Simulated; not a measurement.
SnS₂

The calculation's input:

```
crystal:
  lattice:
    - [-5.554687371, 3.2070002489, 6.8276761428]
    - [0.0, -6.4140004978, 6.8276761428]
    - [5.554687371, 3.2070002489, 6.8276761428]
  atoms:
    - { symbol: Sn, position: [0.3333333333, 0.6666666667, 1.0] }
    - { symbol: Sn, position: [0.6666666667, 0.3333333333, 1.0] }
    - { symbol: Sn, position: [0.0, 0.6666666667, 0.3333333333] }
    - { symbol: Sn, position: [0.0, 0.0, 0.0] }
    - { symbol: Sn, position: [0.3333333333, 0.3333333333, 0.3333333333] }
    - { symbol: Sn, position: [0.6666666667, 0.6666666667, 0.6666666667] }
    - { symbol: Sn, position: [0.6666666667, 0.0, 0.3333333333] }
    - { symbol: Sn, position: [0.0, 0.3333333333, 0.6666666667] }
    - { symbol: Sn, position: [0.3333333333, 0.0, 0.6666666667] }
    - { symbol: S, position: [0.5165944407, 0.5165944407, 0.1832611073] }
    - { symbol: S, position: [0.849927774, 0.1832611073, 0.1832611073] }
    - { symbol: S, position: [0.1832611073, 0.5165944407, 0.5165944407] }
    - { symbol: S, position: [0.1832611073, 0.849927774, 0.1832611073] }
    - { symbol: S, position: [0.5165944407, 0.1832611073, 0.5165944407] }
    - { symbol: S, position: [0.849927774, 0.5165944407, 0.849927774] }
    - { symbol: S, position: [0.849927774, 0.849927774, 0.5165944407] }
    - { symbol: S, position: [0.1832611073, 0.1832611073, 0.849927774] }
    - { symbol: S, position: [0.5165944407, 0.849927774, 0.849927774] }
    - { symbol: S, position: [0.4834055593, 0.8167388927, 0.4834055593] }
    - { symbol: S, position: [0.8167388927, 0.4834055593, 0.4834055593] }
    - { symbol: S, position: [0.150072226, 0.8167388927, 0.8167388927] }
    - { symbol: S, position: [0.150072226, 0.150072226, 0.4834055593] }
    - { symbol: S, position: [0.4834055593, 0.4834055593, 0.8167388927] }
    - { symbol: S, position: [0.8167388927, 0.8167388927, 0.150072226] }
    - { symbol: S, position: [0.8167388927, 0.150072226, 0.8167388927] }
    - { symbol: S, position: [0.150072226, 0.4834055593, 0.150072226] }
    - { symbol: S, position: [0.4834055593, 0.150072226, 0.150072226] }
basis:
  ecutwfc: 420
  xc_grid: 2
kpoints:
  mp_grid: { grid: [2, 2, 2], shift: [0.5, 0.5, 0.5] }
hamiltonian:
  xc: pbe
scf:
  occupations: { method: gaussian, width: 0.01 }
output:
  forces: true
  stress: true
  eigenvalues: true
  write_density: true
  write_potential: true
  elf: true
  volumetric_format: npy
```

Run with:

```sh
dft run input.yaml --threads 4 --pin off --max-ram 10240MiB --backend cpu --events-out ev --progress --plain --runs-dir out
```

Space group P-3m1; a cell that goes back to a database of computed crystals (as listed there, or changed since), not necessarily the ambient phase.

Theory: DFT PBE, scalar-relativistic, plane waves, PAW.

### What can the converged valence pseudo-density and electron localisation function tell about the bonding?

Sn–S (2.60 Å): ρ at the midpoint is about 0.43 e/Å³; the ELF peaks at about 0.85 in the valence shell of S, 0.8 Å from its nucleus, and is about 0.55 at the midpoint.

### Does the calculation give a band gap?

It is gapped, with a Kohn–Sham gap of 1.6 eV at the computed k-points, an upper bound to the gap of this method.

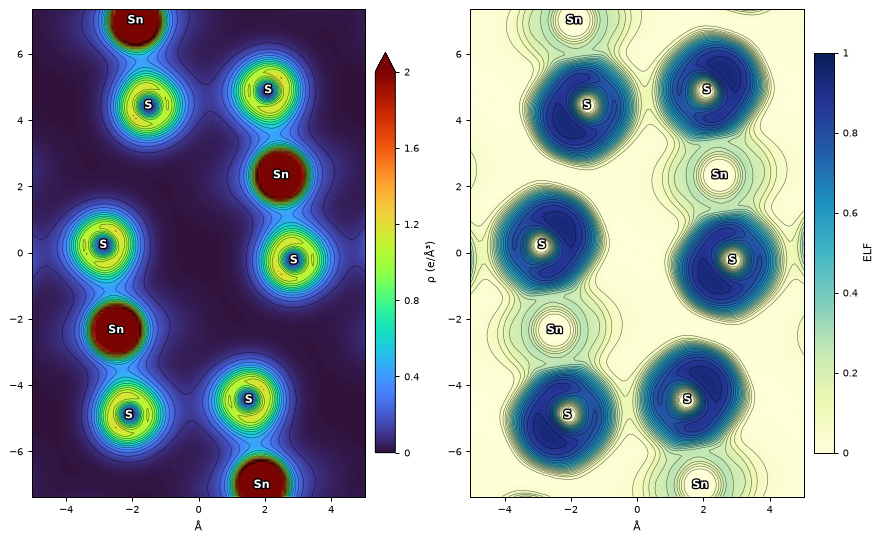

Computed valence pseudo-density and electron localisation function on the (101̄) plane of the calculation cell, in this order. 

In a PAW calculation such maps are meaningful between the atoms, not at the nuclei.

Run time: a run of the PBE single point behind this (27 atoms in its input) needed 3.7 s of wall time on 4 threads of Intel Xeon 6975P-C (Granite Rapids), with a peak memory of 1.4 GiB. The host was shared with other jobs. The program was a development build.
